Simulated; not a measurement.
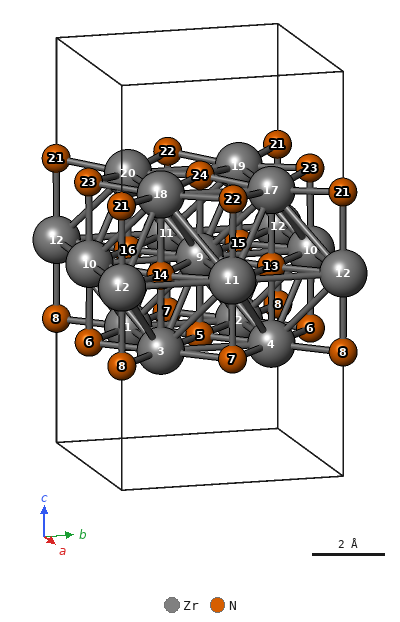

*The structure as given in the input (ball-and-stick view of the cell of the calculation, with the vacuum cut short, seen slightly off an axis; atoms are numbered from 1 in the order of the input).*

Near neighbours in the crystal (not all of them lie inside the picture): Zr has 5 N at 2.16 to 2.31 Å and 8 Zr at 3.13 to 3.22 Å; N has 5 Zr at 2.25 to 2.33 Å; Zr has 6 N at 2.25 to 2.33 Å and 12 Zr at 3.13 to 3.24 Å; N has 6 Zr at 2.16 to 2.31 Å.

**ZrN: single-point calculation (part 1 of 2)**

System: ZrN (slab, 24 atoms in the cell).
Method: DFT PBE+D3(BJ), scalar-relativistic, plane waves, PAW, no spin polarisation.

The structure derives from an entry of the Crystallography Open Database. It belongs to a series of runs on one base structure; here: the slab at its places in the relaxed adsorbed structure. Figures and captions count atoms from 1; the log counts them from 0 in places.

### The input
```yaml
crystal:
  lattice:
    - [6.4475937667, 0.0, 0.0]
    - [0.0, 6.4475937667, 0.0]
    - [0.0, 0.0, 22.5591372748]
  atoms:
    - { symbol: Zr, position: [0.25, 0.25, 0.3546234903] }
    - { symbol: Zr, position: [0.25, 0.75, 0.3546234903] }
    - { symbol: Zr, position: [0.75, 0.25, 0.3546234903] }
    - { symbol: Zr, position: [0.75, 0.75, 0.3546234903] }
    - { symbol: "N", position: [0.5, 0.5, 0.3546234903] }
    - { symbol: "N", position: [0.5, 0.0, 0.3546234903] }
    - { symbol: "N", position: [0.0, 0.5, 0.3546234903] }
    - { symbol: "N", position: [0.0, 0.0, 0.3546234903] }
    - { symbol: Zr, position: [0.5011728433, 0.4988312768, 0.4542845105] }
    - { symbol: Zr, position: [0.5011724626, 0.0011905575, 0.4542841198] }
    - { symbol: Zr, position: [-0.001187347, 0.4988319575, 0.4542849985] }
    - { symbol: Zr, position: [-0.0011912483, 0.0011948872, 0.4542828718] }
    - { symbol: "N", position: [0.7499937042, 0.7500118875, 0.4525510672] }
    - { symbol: "N", position: [0.7499895346, 0.2500120822, 0.450150249] }
    - { symbol: "N", position: [0.2499992208, 0.7500032765, 0.4519678097] }
    - { symbol: "N", position: [0.2499960902, 0.2500130443, 0.4525510826] }
    - { symbol: Zr, position: [0.7499965025, 0.750007454, 0.5494177973] }
    - { symbol: Zr, position: [0.7499860275, 0.2499986898, 0.552751216] }
    - { symbol: Zr, position: [0.2500018148, 0.7499940786, 0.5494325125] }
    - { symbol: Zr, position: [0.2499812889, 0.2499969858, 0.5494183834] }
    - { symbol: "N", position: [0.0019768257, -0.0019968527, 0.5576942191] }
    - { symbol: "N", position: [0.001977985, 0.5019983556, 0.5576927169] }
    - { symbol: "N", position: [0.4980013075, -0.0019772688, 0.5576917708] }
    - { symbol: "N", position: [0.4979946005, 0.5019864533, 0.5576873642] }
basis:
  ecutwfc: 420
kpoints:
  mp_grid: { grid: [3, 3, 1] }
hamiltonian:
  xc: pbe
  dispersion: d3bj
scf:
  occupations: { method: gaussian, width: 0.1 }
output:
  forces: true
  eigenvalues: true
  write_density: true
  volumetric_format: npy
efield:
  axis: 3
  dipole_correction: true
  ramp_width: 0.04
```

Machine: 4 threads of Arm Neoverse V2, 24 GiB of memory available, shared host.

Launch command:
```bash
dft run input.yaml --threads 4 --pin off --max-ram 10240MiB --backend cpu --events-out ev --progress --plain --runs-dir out
```

### Output
```
Warning: the atoms were moved onto the symmetric positions of the space group found under crystal.symmetry.tolerance 1.0e-5 (fractional; no operation is sought that the atoms, as they stand in a round, miss by more than twice it, and no atom is moved by as much as it), and the run uses the moved positions. Before a round's move an operation carried an atom to 1.33e-4 Å from where it should land, the largest such distance. Atom 10 (counting from 0) moved farthest, by 6.63e-5 Å; the longest move in fractions of the cell, of whichever atom, is 0.99 of the tolerance, in 1 round. To run the atoms as typed, lower crystal.symmetry.tolerance until the operations that they miss are no longer found, or set crystal.symmetry.detect: false (a key that needs symmetry detection or time reversal refuses this as the deck is read). The positions used, in the order of the run's atom list: position: [0.25, 0.2500040360458333, 0.3546234903]; position: [0.25, 0.7500040360458333, 0.3546234903]; position: [0.75, 0.2500040360458333, 0.3546234903]; position: [0.75, 0.7500040360458333, 0.3546234903]; position: [0.5, 0.5000040360458333, 0.3546234903]; position: [0.5, 4.036045833327033e-6, 0.3546234903]; position: [0.0, 0.5000040360458333, 0.3546234903]; position: [0.0, 4.036045833327033e-6, 0.3546234903]; position: [0.50117265295, 0.4988243956958333, 0.45428431515]; position: [0.50117265295, 0.0011836763958333267, 0.45428431515]; position: [-0.0011892976499999711, 0.49882257119583334, 0.45428393515]; position: [-0.001189297650000029, 0.0011855008958333378, 0.45428393515]; position: [0.7499937042, 0.7500040360458333, 0.4525510672]; position: [0.7499895346, 0.2500040360458333, 0.450150249]; position: [0.2499992208, 0.7500040360458333, 0.4519678097]; position: [0.2499960902, 0.2500040360458333, 0.4525510826]; position: [0.7499965025, 0.7500040360458333, 0.5494177973]; position: [0.7499860275, 0.2500040360458333, 0.552751216]; position: [0.2500018148, 0.7500040360458333, 0.5494325125]; position: [0.2499812889, 0.2500040360458333, 0.5494183834]; position: [0.00197740535, -0.0019935681041666205, 0.5576934680000001]; position: [0.00197740535, 0.5020016401958334, 0.5576934680000001]; position: [0.497997954, -0.001977825004166664, 0.5576895675]; position: [0.497997954, 0.5019858970958334, 0.5576895675];
Warning: at least one further symmetry operation maps every atom of the structure, as the run holds it, onto an atom to within 2.04e-5 (fractional), and is not used: no operation is sought that the atoms, as the run holds them, miss by more than 2.00e-5, twice crystal.symmetry.tolerance (1.0e-5). The run uses 2 unitary operations. The run imposes no operation that its atoms and lattice do not hold. Figures that only the operations left out would make equal are not made equal, and some can differ by far more than the structure misses those operations by: interpolated phonon frequencies and what the tetrahedron methods give by atom among them (crystal.symmetry.tolerance lists what is known). If the more symmetric structure is meant (of a frozen-density pass: in the run whose state it reads), write the positions to more decimals or symmetrise them. If the atoms are displaced on purpose, the operation is rightly left out
Engine: dft, aarch64-unknown-linux-gnu
Pseudopotentials: kind: paw
Pseudopotential: Zr, paw, valence charge 12, recommended cutoff 420 eV (normal), Zr.paw
Pseudopotential: N, paw, valence charge 5, recommended cutoff 420 eV (normal), N.paw
Functional definition: PBE
  parameter kappa = 0.804
  parameter beta = 0.06672455060314922
  exchange = pbe_x(kappa = kappa, mu = beta*pi^2/3)
  correlation = pbe_c(beta = beta)
Crystal: 24 atoms, lattice volume = 937.816 Å³
Basis set: ecut = 420 eV, 18359 PW (Γ), exchange–correlation on 90×90×320 points (8 copies of the dense FFT grid, shifted against one another)
Bands: 126, of which v1, the nominal top of the filled ones, is band 102 counted from 1 (101 counted from 0)
Symmetry: 2 space group operations
Space group: Pm (ITA 6), of the structure as read, at distance tolerance 9.8e-5 Å
k-points: 4 of 9 (time reversal used)
Non-local potential: Zr, projectors of the file, l = 0: 3, l = 1: 2, l = 2: 2, l = 3: 2
Non-local potential: N, projectors of the file, l = 0: 2, l = 1: 2, l = 2: 1
PAW form: soft (Blöchl's): semilocal exchange-correlation on the pseudo side does not see the compensation charge
PAW one-centre angular grid: Zr, 590 points (default); XC on 64 Gauss nodes
PAW one-centre angular grid: N, 110 points (default); XC on 64 Gauss nodes
Initial density: superposition of atomic densities (neutral atoms: chi_scale 0, normalization atom), corrected by the library's trained network
Initial wavefunctions: pseudopotential atomic-orbital guess
Functional: x = pbe(κ = 0.804, μ = 0.2195149727645171), c = pbe(β = 0.06672455060314922)
SCF iter   1: F=—  HF=-54855.132831 eV  |F-HF|=—  |Δ(HF+E_count)|=         —  Δρ=2.30e-3  dr2=1.99e-1  ethr=1.77e-3  p=0.006 e·Å  D=1.18e-3 V/Å  ΔV_dip=-0.03 eV  dr2_dipole=1.23e-2  V_vac-E_F(+/−)=2.52/2.55 eV  ⟨swp⟩=14.5  Hψ=2692  notcnv=0
efield: sawtooth ramp at fractional position 0.9362 (placed from the atoms, in the widest stretch of the axis that holds none; the zero of the levels goes with the place), width 0.0400; the density the first Hamiltonian is built on has a dipole p = 0.006 e·Å; the dipole correction subtracts the counter field D = 1.18e-3 V/Å, which shifts the + side's vacuum level by -0.03 eV against the − side's; the planar-averaged density in the ramp window peaks in size at 1.6e-5 e/Å³
preconditioner: auto → LDOS  [metal: Δε(μ)=0.095 eV  Ē_g=8.246 eV  σ=0.100 eV  W_gap=0.50  n_scr=130 (ndim 8)  ℏωp=12.6 eV  f_vac=0.627  D(μ)=10.08/eV (n_scr^D=42)  β→1.0]
SCF iter   2: F=—  HF=-54855.149629 eV  |F-HF|=—  |Δ(HF+E_count)|=   1.68e-2  Δρ=1.91e-3  dr2=1.16e-1  ethr=9.77e-5  p=0.038 e·Å  D=7.28e-3 V/Å  ΔV_dip=-0.16 eV  dr2_dipole=3.43e-2  V_vac-E_F(+/−)=2.52/2.69 eV  ⟨swp⟩=3.0  Hψ=998  notcnv=0  defer=44
SCF iter   3: F=—  HF=-54855.139725 eV  |F-HF|=—  |Δ(HF+E_count)|=   9.90e-3  Δρ=7.73e-4  dr2=8.45e-3  ethr=5.70e-5  p=0.047 e·Å  D=9.00e-3 V/Å  ΔV_dip=-0.20 eV  dr2_dipole=1.84e-3  V_vac-E_F(+/−)=2.49/2.69 eV  ⟨swp⟩=2.0  Hψ=655  notcnv=0  defer=44
SCF iter   4: F=—  HF=-54855.139359 eV  |F-HF|=—  |Δ(HF+E_count)|=   3.66e-4  Δρ=4.19e-4  dr2=2.83e-3  ethr=4.14e-6  p=0.056 e·Å  D=1.08e-2 V/Å  ΔV_dip=-0.24 eV  dr2_dipole=9.68e-4  V_vac-E_F(+/−)=2.46/2.70 eV  ⟨swp⟩=3.0  Hψ=694  notcnv=0  defer=44
SCF iter   5: F=—  HF=-54855.139118 eV  |F-HF|=—  |Δ(HF+E_count)|=   2.42e-4  Δρ=1.51e-4  dr2=9.12e-4  ethr=1.39e-6  p=0.065 e·Å  D=1.26e-2 V/Å  ΔV_dip=-0.28 eV  dr2_dipole=5.04e-4  V_vac-E_F(+/−)=2.43/2.72 eV  ⟨swp⟩=2.0  Hψ=675  notcnv=0  defer=44
SCF iter   6: F=—  HF=-54855.139045 eV  |F-HF|=—  |Δ(HF+E_count)|=   7.26e-5  Δρ=6.25e-5  dr2=9.81e-5  ethr=4.47e-7  p=0.073 e·Å  D=1.41e-2 V/Å  ΔV_dip=-0.32 eV  dr2_dipole=3.96e-5  V_vac-E_F(+/−)=2.41/2.73 eV  ⟨swp⟩=2.2  Hψ=615  notcnv=0  defer=44
SCF iter   7: F=—  HF=-54855.138724 eV  |F-HF|=—  |Δ(HF+E_count)|=   3.21e-4  Δρ=2.18e-5  dr2=8.72e-6  ethr=4.81e-8  p=0.076 e·Å  D=1.48e-2 V/Å  ΔV_dip=-0.33 eV  dr2_dipole=2.07e-6  V_vac-E_F(+/−)=2.40/2.73 eV  ⟨swp⟩=2.0  Hψ=738  notcnv=0  defer=22
SCF iter   8: F=—  HF=-54855.138725 eV  |F-HF|=—  |Δ(HF+E_count)|=   1.92e-6  Δρ=1.15e-5  dr2=1.95e-6  ethr=4.28e-9  p=0.078 e·Å  D=1.50e-2 V/Å  ΔV_dip=-0.34 eV  dr2_dipole=6.04e-8  V_vac-E_F(+/−)=2.39/2.73 eV  ⟨swp⟩=2.8  Hψ=784  notcnv=0  defer=22
SCF iter   9: F=—  HF=-54855.138726 eV  |F-HF|=—  |Δ(HF+E_count)|=   5.67e-7  Δρ=5.22e-6  dr2=7.46e-7  ethr=9.55e-10  p=0.078 e·Å  D=1.51e-2 V/Å  ΔV_dip=-0.34 eV  dr2_dipole=3.59e-8  V_vac-E_F(+/−)=2.39/2.73 eV  ⟨swp⟩=2.8  Hψ=676  notcnv=0  defer=22
SCF iter  10: F=—  HF=-54855.138726 eV  |F-HF|=—  |Δ(HF+E_count)|=   2.21e-7  Δρ=2.89e-6  dr2=2.25e-7  ethr=3.66e-10  p=0.078 e·Å  D=1.51e-2 V/Å  ΔV_dip=-0.34 eV  dr2_dipole=3.98e-9  V_vac-E_F(+/−)=2.39/2.73 eV  ⟨swp⟩=2.8  Hψ=673  notcnv=0  defer=22
SCF iter  11: F=-54855.138726 eV  HF=-54855.138726 eV  |F-HF|=3.21e-8  |Δ(HF+E_count)|=   4.93e-8  Δρ=1.60e-6  dr2=6.27e-8  ethr=4.90e-11  p=0.078 e·Å  D=1.51e-2 V/Å  ΔV_dip=-0.34 eV  dr2_dipole=2.86e-10  V_vac-E_F(+/−)=2.39/2.73 eV  ⟨swp⟩=48.5  Hψ=2899  notcnv=0
SCF 1 converged in 11 iterations: F = -54855.138726 eV  dr2 = 6.27e-8
  greatest PAW one-centre occupation: 0.996 electrons in one spin orbital (limit 2), on the Zr atom at site 11 (counted from 0), in its partial waves of l = 0
```

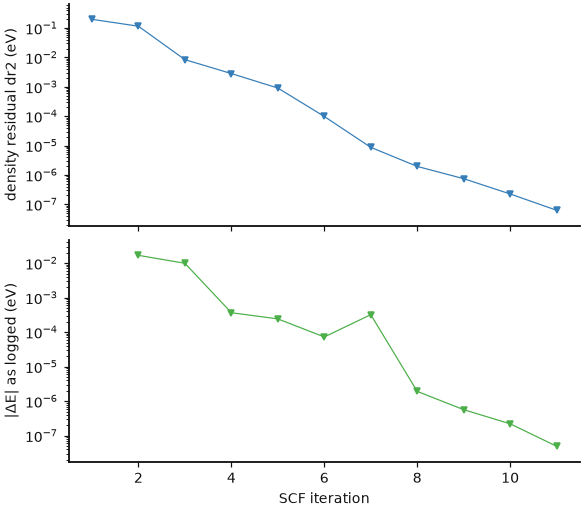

*Convergence of the self-consistent field: density residual dr2 and size of the energy change against the SCF iteration.*

The residual falls at every step.

```
SCF converged after 11 iterations
Free energy (F): -54855.138726 eV
Harris-Foulkes:  -54855.138726 eV  (|F-HF|=3.21e-8)
Internal energy: -54855.093750 eV  (E = F + TS)
E sigma→0 (E₀):  -54855.116238 eV
Entropy (-TS):   -0.044976 eV (-1.874 meV/atom)
Fermi energy:    3.792623 eV
Dipole field:    D = 0.015101 V/Å  (p = 0.078266 e·Å, saw-weighted, corrected)
Work function:   Φ+ = 2.3925 eV   Φ− = 2.7332 eV
Levels:          The Fermi level and band energies are counted from a zero that moves with the ramp; work functions are not
--- Per-component energies (eV) ---
  E_band       = -3158.798694
  E_kinetic    = 5585.753902
  E_local      = -180442.411862  (includes V_loc(G=0)·N_el)
  E_nonlocal   = 1482.638274
  E_hartree    = 87313.426417
  E_xc         = -2679.171384
  E_vxc        = -3232.217107  (∫ρ·V_xc dr)
  E_paw        = -36965.014591  (= ΣΔE_a)
  E_vpaw       = -1179.618380  (= ΣTr[D̂ρ^β])
  E_aug_tail   = 0.001388  (compensation charges beyond the density's cutoff)
  E_efield     = 0.000591  (sawtooth field / dipole correction)
  E_vefield    = 0.183144  (∫n·V_field dr)
  E_ewald      = 70856.625796
  E_disp       = -6.942281  (pairwise vdW)
  E_smearing   = -0.044976  (= −TS)
  E_closure    = 0.000000  (closes the sum)
  Σ components = -54855.138726   (vs F -54855.138726, Δ=0.00e0)
--- Forces (eV/Å), atoms counted from 1 ---
  atom   1  Zr    -0.00006985     0.00000000     1.26900791
  atom   2  Zr    -0.00005331     0.00000000     1.24262564
  atom   3  Zr    -0.00018181     0.00000000     0.89074266
  atom   4  Zr    -0.00012591     0.00000000     1.26899859
  atom   5  N     -0.02193411     0.02183029    -1.19045561
  atom   6  N     -0.02193411    -0.02183029    -1.19045561
  atom   7  N      0.02178132     0.02186698    -1.19034462
  atom   8  N      0.02178132    -0.02186698    -1.19034462
  atom   9  Zr    -0.01465279     0.01479986    -0.11553654
  atom  10  Zr    -0.01465279    -0.01479986    -0.11553654
  atom  11  Zr     0.01530137     0.01502820    -0.11512553
  atom  12  Zr     0.01530137    -0.01502820    -0.11512553
  atom  13  N      0.00002835     0.00000000    -0.09299735
  atom  14  N      0.00026317     0.00000000     0.75391385
  atom  15  N     -0.00058228     0.00000000     0.03851177
  atom  16  N     -0.00031797     0.00000000    -0.09291132
  atom  17  Zr     0.00004058     0.00000000     0.09666289
  atom  18  Zr     0.00006562     0.00000000    -1.06235291
  atom  19  Zr    -0.00093437     0.00000000     0.00037925
  atom  20  Zr     0.00021022     0.00000000     0.09643428
  atom  21  N     -0.16370928     0.16436450     0.20323710
  atom  22  N     -0.16370928    -0.16436450     0.20323710
  atom  23  N      0.16404248     0.16340674     0.20384381
  atom  24  N      0.16404248    -0.16340674     0.20384381
  max |Σ_I F_I| component: 2.52e-4 eV/Å
--- Band table (eV) ---
```

Cost: the PBE+D3(BJ) single point behind this (24 atoms in its input) took 18 s of wall time on 4 threads of Arm Neoverse V2. The machine was shared, so the time is rough. The program was a development build.
